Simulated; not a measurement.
Single-point calculation of Ti12Ag (part 3 of 4)

Continued. System: Ti12Ag (slab, 13 atoms in the cell). Method: DFT PBEsol, scalar-relativistic, plane waves, PAW, PAW set soft_1, spin-polarised; cutoff 420 eV, 5×5×1 k-mesh, Gaussian smearing of 0.1 eV, collinear spins. The structure derives from an entry of the Crystallography Open Database.

Geometry of the input (Å; fractional positions):
```
5.5596  0.0000  0.0000
-1.8532  5.2416  0.0000
0.0000  0.0000  21.2757
Ti 0.2500  0.2500  0.1880
Ti 0.2500  0.7500  0.1880
Ti 0.7500  0.2500  0.1880
Ti 0.7500  0.7500  0.1880
Ti 0.0000  0.0000  0.2888
Ti -0.0000  0.5000  0.2888
Ti 0.5000  0.0000  0.2888
Ti 0.5000  0.5000  0.2888
Ti 0.2500  0.2500  0.3890
Ti 0.2500  0.7500  0.3890
Ti 0.7500  0.2500  0.3890
Ti 0.7500  0.7500  0.3890
Ag 0.4167  0.2500  0.5587
```

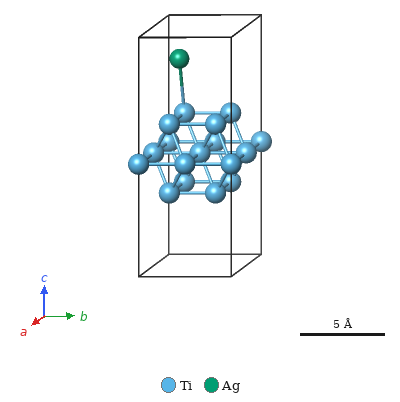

Fig. 1: The structure as given in the input (ball-and-stick view of the cell of the calculation, with the vacuum cut short, seen slightly off an axis). An atom can appear more than once, as a periodic image.

Log, continued
```
SCF iter  38: F=—  HF=-37199.203181 eV  |F-HF|=—  |Δ(HF+E_count)|=   5.73e-4  Δρ=1.33e-4 (↑1.33e-4 ↓1.20e-4)  dr2=7.97e-5  dr2_m=7.63e-5  M=2.607 μB ∫|m|=5.072 μB  β_m=0.99  ethr=1.04e-7  p=0.050 e·Å  D=1.46e-2 V/Å  ΔV_dip=-0.31 eV  dr2_dipole=1.79e-6  V_vac-E_F(+/−)=3.93/4.24 eV  ⟨swp⟩=3.9  Hψ=5524  notcnv=0  defer=107
SCF iter  39: F=—  HF=-37199.203842 eV  |F-HF|=—  |Δ(HF+E_count)|=   6.61e-4  Δρ=1.06e-4 (↑1.06e-4 ↓1.04e-4)  dr2=7.79e-5  dr2_m=5.26e-5  M=2.516 μB ∫|m|=5.207 μB  β_m=0.28  ethr=4.89e-8  p=0.049 e·Å  D=1.42e-2 V/Å  ΔV_dip=-0.30 eV  dr2_dipole=9.70e-6  V_vac-E_F(+/−)=3.93/4.23 eV  ⟨swp⟩=4.1  Hψ=5818  notcnv=0  defer=109
SCF iter  40: F=—  HF=-37199.204025 eV  |F-HF|=—  |Δ(HF+E_count)|=   1.83e-4  Δρ=9.37e-5 (↑9.37e-5 ↓8.61e-5)  dr2=1.58e-5  dr2_m=4.49e-5  M=2.432 μB ∫|m|=5.308 μB  β_m=0.84  ethr=4.78e-8  p=0.050 e·Å  D=1.46e-2 V/Å  ΔV_dip=-0.31 eV  dr2_dipole=1.18e-6  V_vac-E_F(+/−)=3.92/4.24 eV  ⟨swp⟩=3.7  Hψ=5349  notcnv=0  defer=109
SCF iter  41: F=—  HF=-37199.204373 eV  |F-HF|=—  |Δ(HF+E_count)|=   3.48e-4  Δρ=6.83e-5 (↑6.83e-5 ↓4.95e-5)  dr2=3.53e-5  dr2_m=1.82e-5  M=2.225 μB ∫|m|=5.583 μB  β_m=0.99  ethr=9.72e-9  p=0.050 e·Å  D=1.46e-2 V/Å  ΔV_dip=-0.31 eV  dr2_dipole=7.06e-6  V_vac-E_F(+/−)=3.92/4.23 eV  ⟨swp⟩=5.7  Hψ=6881  notcnv=0  defer=109
SCF iter  42: F=—  HF=-37199.204415 eV  |F-HF|=—  |Δ(HF+E_count)|=   4.19e-5  Δρ=4.64e-5 (↑4.64e-5 ↓4.43e-5)  dr2=2.77e-5  dr2_m=8.90e-6  M=2.088 μB ∫|m|=5.759 μB  β_m=0.99  ethr=9.72e-9  p=0.051 e·Å  D=1.47e-2 V/Å  ΔV_dip=-0.31 eV  dr2_dipole=6.47e-6  V_vac-E_F(+/−)=3.91/4.23 eV  ⟨swp⟩=5.2  Hψ=6393  notcnv=0  defer=110
SCF iter  43: F=—  HF=-37199.204460 eV  |F-HF|=—  |Δ(HF+E_count)|=   4.48e-5  Δρ=3.26e-5 (↑2.71e-5 ↓3.26e-5)  dr2=7.95e-5  dr2_m=2.00e-6  M=2.175 μB ∫|m|=5.632 μB  β_m=0.89  ethr=9.72e-9  p=0.050 e·Å  D=1.45e-2 V/Å  ΔV_dip=-0.31 eV  dr2_dipole=1.67e-5  V_vac-E_F(+/−)=3.92/4.23 eV  ⟨swp⟩=4.8  Hψ=6235  notcnv=0  defer=106
SCF iter  44: F=—  HF=-37199.204464 eV  |F-HF|=—  |Δ(HF+E_count)|=   4.53e-6  Δρ=1.68e-5 (↑1.68e-5 ↓1.44e-5)  dr2=6.09e-6  dr2_m=1.16e-6  M=2.139 μB ∫|m|=5.693 μB  β_m=0.95  ethr=9.72e-9  p=0.050 e·Å  D=1.45e-2 V/Å  ΔV_dip=-0.31 eV  dr2_dipole=1.63e-6  V_vac-E_F(+/−)=3.92/4.23 eV  ⟨swp⟩=3.8  Hψ=5510  notcnv=0  defer=106
SCF iter  45: F=—  HF=-37199.204467 eV  |F-HF|=—  |Δ(HF+E_count)|=   2.49e-6  Δρ=1.23e-5 (↑1.03e-5 ↓1.23e-5)  dr2=5.47e-6  dr2_m=4.24e-7  M=2.135 μB ∫|m|=5.695 μB  β_m=0.86  ethr=3.74e-9  p=0.050 e·Å  D=1.45e-2 V/Å  ΔV_dip=-0.31 eV  dr2_dipole=1.11e-6  V_vac-E_F(+/−)=3.92/4.23 eV  ⟨swp⟩=2.7  Hψ=3621  notcnv=0  defer=106
SCF iter  46: F=—  HF=-37199.204467 eV  |F-HF|=—  |Δ(HF+E_count)|=   7.35e-8  Δρ=5.94e-6 (↑5.94e-6 ↓5.51e-6)  dr2=4.43e-7  dr2_m=1.51e-7  M=2.145 μB ∫|m|=5.681 μB  β_m=0.93  ethr=3.35e-9  p=0.050 e·Å  D=1.45e-2 V/Å  ΔV_dip=-0.31 eV  dr2_dipole=1.29e-7  V_vac-E_F(+/−)=3.92/4.23 eV  ⟨swp⟩=3.5  Hψ=4600  notcnv=0  defer=106
SCF iter  47: F=—  HF=-37199.204467 eV  |F-HF|=—  |Δ(HF+E_count)|=   4.69e-7  Δρ=4.06e-6 (↑3.55e-6 ↓4.06e-6)  dr2=4.04e-7  dr2_m=4.77e-8  M=2.139 μB ∫|m|=5.685 μB  β_m=0.87  ethr=2.72e-10  p=0.050 e·Å  D=1.45e-2 V/Å  ΔV_dip=-0.31 eV  dr2_dipole=2.05e-7  V_vac-E_F(+/−)=3.92/4.23 eV  ⟨swp⟩=3.2  Hψ=5412  notcnv=0  defer=106
SCF iter  48: F=—  HF=-37199.204468 eV  |F-HF|=—  |Δ(HF+E_count)|=   1.50e-7  Δρ=1.91e-6 (↑1.74e-6 ↓1.91e-6)  dr2=4.52e-8  dr2_m=1.53e-8  M=2.135 μB ∫|m|=5.690 μB  β_m=0.93  ethr=6.13e-11  p=0.050 e·Å  D=1.45e-2 V/Å  ΔV_dip=-0.31 eV  dr2_dipole=4.92e-9  V_vac-E_F(+/−)=3.92/4.23 eV  ⟨swp⟩=30.3  Hψ=16405  notcnv=0
SCF iter  49: F=—  HF=-37199.204468 eV  |F-HF|=—  |Δ(HF+E_count)|=   1.75e-8  Δρ=1.33e-6 (↑1.33e-6 ↓1.28e-6)  dr2=1.28e-8  dr2_m=8.24e-9  M=2.135 μB ∫|m|=5.689 μB  β_m=0.97  ethr=2.77e-11  p=0.050 e·Å  D=1.45e-2 V/Å  ΔV_dip=-0.31 eV  dr2_dipole=2.14e-9  V_vac-E_F(+/−)=3.92/4.23 eV  ⟨swp⟩=4.0  Hψ=7407  notcnv=0
SCF iter  50: F=—  HF=-37199.204468 eV  |F-HF|=—  |Δ(HF+E_count)|=   1.84e-8  Δρ=1.07e-6 (↑1.01e-6 ↓1.07e-6)  dr2=1.06e-8  dr2_m=4.14e-9  M=2.134 μB ∫|m|=5.691 μB  β_m=0.98  ethr=7.87e-12  p=0.050 e·Å  D=1.45e-2 V/Å  ΔV_dip=-0.31 eV  dr2_dipole=8.88e-10  V_vac-E_F(+/−)=3.92/4.23 eV  ⟨swp⟩=4.0  Hψ=7488  notcnv=0
SCF iter  51: F=-37199.204468 eV  HF=-37199.204468 eV  |F-HF|=1.20e-8  |Δ(HF+E_count)|=   9.83e-9  Δρ=7.18e-7 (↑5.79e-7 ↓7.18e-7)  dr2=1.34e-8  dr2_m=1.03e-9  M=2.134 μB ∫|m|=5.691 μB  ethr=6.51e-12  p=0.050 e·Å  D=1.45e-2 V/Å  ΔV_dip=-0.31 eV  dr2_dipole=2.56e-9  V_vac-E_F(+/−)=3.92/4.23 eV  ⟨swp⟩=4.0  Hψ=7173  notcnv=0
WARN: efield: at this solve's end the planar-averaged density reaches 1.03e-5 e/Å³ inside the ramp window [0.8063, 0.9403] (bound 1e-5 e/Å³); the window's nearer edge stands 5.27 Å from this solve's nearest atom along the axis. Its work functions, free energy, forces, stress, dipole, levels and responses can be off, and this figure does not tell by how much. A short vacuum, a low `basis.ecutwfc` or `basis.ecutrho_ratio` and negative occupations (`scf.occupations.method`) can put density there. See the manual's quickstart, § The vacuum guard
SCF 1 converged in 51 iterations: F = -37199.204468 eV  dr2 = 1.34e-8
  greatest PAW one-centre occupation: 1.001 electrons in one spin orbital (limit 2), on the Ag atom at site 12 (counted from 0), in its partial waves of l = 0
Initial density: read from a saved state, or passed on in memory by an earlier SCF of this step, an earlier step, the calling program or the single point that the run made first
Starting moments: Σ|m| = 1 μB on 1 of 13 sites; this step starts from the density that it was given
Initial wavefunctions: those read from a saved state, or passed on in memory by an earlier step or the calling program
iter 1 solved again at ethr=8.26e-12 eV; its pass at ethr=6.13e-7 eV (dr2=1.35e-8 eV) is discarded
SCF iter   1: F=—  HF=-37199.204468 eV  |F-HF|=—  |Δ(HF+E_count)|=         —  Δρ=7.18e-7 (↑5.80e-7 ↓7.18e-7)  dr2=1.35e-8  dr2_m=1.04e-9  M=2.134 μB ∫|m|=5.691 μB  ethr=8.26e-12  p=0.050 e·Å  D=1.45e-2 V/Å  ΔV_dip=-0.31 eV  dr2_dipole=2.58e-9  V_vac-E_F(+/−)=3.92/4.23 eV  ⟨swp⟩=1.0  Hψ=13746  notcnv=0
efield: sawtooth ramp at fractional position 0.8533 (kept from the solve that this one continues, or follows in the run), width 0.0400; the density the first Hamiltonian is built on has a dipole p = 0.050 e·Å; the dipole correction subtracts the counter field D = 1.45e-2 V/Å, which shifts the + side's vacuum level by -0.31 eV against the − side's; the planar-averaged density in the ramp window peaks in size at 1.0e-5 e/Å³
preconditioner: auto → LDOS  [metal: Δε(μ)=0.011 eV  Ē_g=2.534 eV  σ=0.100 eV  W_gap=0.06  n_scr=102 (ndim 8)  ℏωp=11.5 eV  f_vac=0.535  D(μ)=21.21/eV (n_scr^D=176)]
spin=Collinear: LDOS preconditioning applied to the charge; magnetization (m = ρ↑ − ρ↓) channel mixes plain (no charge-response kernel on spin).
SCF iter   2: F=—  HF=-37199.271131 eV  |F-HF|=—  |Δ(HF+E_count)|=   6.67e-2  Δρ=5.84e-3 (↑5.84e-3 ↓4.90e-3)  dr2=7.16e0  dr2_m=2.67e-2  M=5.837 μB ∫|m|=6.099 μB  ethr=6.13e-7  p=0.005 e·Å  D=1.33e-3 V/Å  ΔV_dip=-0.03 eV  dr2_dipole=2.21e0  V_vac-E_F(+/−)=3.97/4.00 eV  ⟨swp⟩=1.0  Hψ=12921  notcnv=0
SCF iter   3: F=—  HF=-37199.202376 eV  |F-HF|=—  |Δ(HF+E_count)|=   6.88e-2  Δρ=3.76e-4 (↑2.18e-4 ↓3.76e-4)  dr2=4.35e-3  dr2_m=2.99e-4  M=2.875 μB ∫|m|=4.581 μB  ethr=1.20e-6  p=0.043 e·Å  D=1.27e-2 V/Å  ΔV_dip=-0.27 eV  dr2_dipole=1.11e-3  V_vac-E_F(+/−)=3.95/4.22 eV  ⟨swp⟩=1.0  Hψ=7842  notcnv=0
SCF iter   4: F=—  HF=-37199.204469 eV  |F-HF|=—  |Δ(HF+E_count)|=   2.09e-3  Δρ=1.93e-5 (↑1.78e-5 ↓1.93e-5)  dr2=9.93e-5  dr2_m=2.29e-8  M=2.128 μB ∫|m|=5.698 μB  ethr=6.13e-7  p=0.050 e·Å  D=1.45e-2 V/Å  ΔV_dip=-0.31 eV  dr2_dipole=3.84e-5  V_vac-E_F(+/−)=3.92/4.23 eV  ⟨swp⟩=1.0  Hψ=5418  notcnv=0
WARN: efield: at this solve's end the planar-averaged density reaches 1.03e-5 e/Å³ inside the ramp window [0.8063, 0.9403] (bound 1e-5 e/Å³); the window's nearer edge stands 5.27 Å from this solve's nearest atom along the axis. Its work functions, free energy, forces, stress, dipole, levels and responses can be off, and this figure does not tell by how much. A short vacuum, a low `basis.ecutwfc` or `basis.ecutrho_ratio` and negative occupations (`scf.occupations.method`) can put density there. See the manual's quickstart, § The vacuum guard
an SCF along what the orbitals of the run's state read of its open shells (or to have them read: on a GPU, or by another smearing), with the run's symmetry operations kept, reached no lower state that the run goes on to. This is no proof of a minimum
SCF converged after 51 iterations
Magnetization: 2.1338 μB (82.5669 up, 80.4331 down)
Absolute magnetization: 5.7187 μB (∫|ρ↑−ρ↓|, with the PAW one-centre terms)
Spin contamination: 1.4041 ħ² per cell (⟨S²⟩ above its minimum at these occupations)
Per-site moments (μB) at R_I (Å): [(0.5825299884039988, 1.104557362989844), (0.5747548979844533, 1.104557362989844), (0.5814111832585105, 1.104557362989844), (0.5644768631952298, 1.104557362989844), (-0.02471631839237779, 1.100845487733843), (-0.01928425975851212, 1.100845487733843), (-0.018220131980463364, 1.100845487733843), (-0.02318637404258846, 1.100845487733843), (-0.21959035418763834, 1.100845487733843), (-0.2641796969768125, 1.100845487733843), (-0.24101761694578697, 1.100845487733843), (-0.2917595262428314, 1.100845487733843), (0.05480147194363046, 1.537396020876218)]
Free energy (F): -37199.204468 eV
Harris-Foulkes:  -37199.204468 eV  (|F-HF|=1.20e-8)
Internal energy: -37199.098404 eV  (E = F + TS)
E sigma→0 (E₀):  -37199.151436 eV
Entropy (-TS):   -0.106064 eV (-8.159 meV/atom)
Fermi energy:    2.312153 eV
Dipole field:    D = 0.014567 V/Å  (p = 0.049910 e·Å, saw-weighted, corrected)
Work function:   Φ+ = 3.9188 eV   Φ− = 4.2287 eV
Levels:          The Fermi level and band energies are counted from a zero that moves with the ramp; work functions are not
Vacuum region:   at the solve's end the planar-averaged density reaches 1.03e-5 e/Å³ inside the ramp window [0.8063, 0.9403] (bound 1e-5 e/Å³)
--- Per-component energies (eV) ---
  E_band       = -3917.201239
  E_kinetic    = 3857.654770
  E_local      = -124091.041187  (includes V_loc(G=0)·N_el)
  E_nonlocal   = 790.342152
  E_hartree    = 60028.267898
  E_xc         = -1532.849287
  E_vxc        = -1929.660931  (∫ρ·V_xc dr)
  E_paw        = -16107.057330  (= ΣΔE_a)
  E_vpaw       = -2603.716725  (= ΣTr[D̂ρ^β])
  E_aug_tail   = -0.000581  (compensation charges beyond the density's cutoff)
  E_efield     = 0.000364  (sawtooth field / dipole correction)
  E_vefield    = 2.691709  (∫n·V_field dr)
  E_ewald      = 39853.589445
  E_core_change = 1.995354  (= ΣΔE_core)
  E_smearing   = -0.106064  (= −TS)
  E_closure    = -0.000000  (closes the sum)
  Σ components = -37199.204468   (vs F -37199.204468, Δ=0.00e0)
--- Forces (eV/Å), atoms counted from 1 ---
  atom   1  Ti     0.00402553    -0.00104721    -0.00295118
  atom   2  Ti     0.00068891    -0.00356353     0.00090224
  atom   3  Ti    -0.00388199     0.00072870    -0.00133405
  atom   4  Ti    -0.00122641     0.00365176     0.00471598
  atom   5  Ti    -0.01122936    -0.06852937    -0.05974028
  atom   6  Ti    -0.01731961     0.03959291    -0.05532161
  atom   7  Ti    -0.02112511    -0.00936992    -0.00652628
  atom   8  Ti     0.05328659     0.04016825    -0.01108722
  atom   9  Ti     0.03541795    -0.00649820     0.48855802
  atom  10  Ti    -0.04608825     0.05397516     0.28430033
  atom  11  Ti    -0.04837564    -0.00454457     0.38689268
  atom  12  Ti     0.03990347    -0.04681436     0.21605914
  atom  13  Ag     0.01592387     0.00225095    -1.24451822
  max |Σ_I F_I| component: 5.05e-5 eV/Å
--- Band table (eV; the first three rows and the last of 26) ---
  k-point 0 ↑: bands = ["-88.3694", "-54.2752", "-54.1881", "-54.1859", "-54.1322", "-53.9225", "-53.8332", "-53.8250", "-53.7778", "-53.5529", "-53.4862", "-53.4855", "-53.4199", "-51.9198", "-51.9017", "-51.8982", "-30.9202", "-30.9195", "-30.9190", "-30.8364", "-30.7545", "-30.7520", "-30.6648", "-30.6530", "-30.5815", "-30.5713", "-30.5555", "-30.4615", "-30.4120", "-30.4027", "-30.3714", "-30.3229", "-30.3224", "-30.3112", "-30.3001", "-30.2276", "-30.2242", "-30.0560", "-30.0521", "-30.0314", "-29.9908", "-29.9895", "-29.9108", "-29.8665", "-29.7824", "-29.7607", "-29.7598", "-29.7399", "-29.6478", "-29.6299", "-29.6289", "-29.5856", "-3.1878", "-1.8258", "-0.9202", "-0.8859", "-0.8775", "-0.8635", "-0.8445", "-0.5903", "-0.0815", "-0.0804", "-0.0551", "-0.0042", "-0.0037", "0.1522", "0.2529", "0.5688", "0.6446", "0.6501", "1.1666", "1.3658", "1.6080", "1.6127", "1.7102", "1.7992", "1.8160", "1.8184", "2.0011", "2.0060", "2.0106", "2.2903", "2.4716", "2.4746", "2.7826", "2.7854", "3.0405", "3.2371", "3.3774", "3.3885", "3.4724", "3.5028", "3.7176", "3.7256", "3.7995", "4.1398", "4.5962", "4.6365", "4.6576"]
  k-point 1 ↑: bands = ["-88.3694", "-54.2668", "-54.1956", "-54.1818", "-54.1375", "-53.9138", "-53.8393", "-53.8232", "-53.7828", "-53.5465", "-53.4923", "-53.4795", "-53.4263", "-51.9198", "-51.9017", "-51.8982", "-30.9049", "-30.8889", "-30.8669", "-30.8241", "-30.7521", "-30.7427", "-30.6718", "-30.6541", "-30.5616", "-30.5325", "-30.5171", "-30.4698", "-30.4151", "-30.4077", "-30.3923", "-30.3582", "-30.3159", "-30.3140", "-30.3094", "-30.2546", "-30.1912", "-30.0810", "-30.0717", "-30.0341", "-30.0091", "-29.9781", "-29.9007", "-29.8931", "-29.7715", "-29.7627", "-29.7581", "-29.7427", "-29.6805", "-29.6708", "-29.6291", "-29.6074", "-2.9254", "-1.5803", "-0.9143", "-0.8857", "-0.8818", "-0.8598", "-0.8438", "-0.3785", "-0.3586", "0.0155", "0.0620", "0.0898", "0.1933", "0.3048", "0.3659", "0.6940", "0.7540", "0.8714", "1.2761", "1.3911", "1.5892", "1.6705", "1.7281", "1.8365", "1.8747", "1.8782", "1.9302", "2.0237", "2.0702", "2.2905", "2.3812", "2.4322", "2.4779", "2.5088", "2.8728", "3.1306", "3.1504", "3.1756", "3.2666", "3.3165", "3.3252", "3.4803", "3.5796", "4.0485", "4.1076", "4.1133", "4.5297"]
```

Run time: the PBEsol single point behind this (13 atoms in its input) took 26 min (wall time) on 2 threads of Arm Neoverse N1, with a peak memory of 3.4 GiB. The command was `dft run input.yaml --threads 2 --pin off --max-ram 6144MiB --backend cpu --events-out ev --progress --plain --runs-dir out`. The host was shared, so the time is rough. The program was a development build.
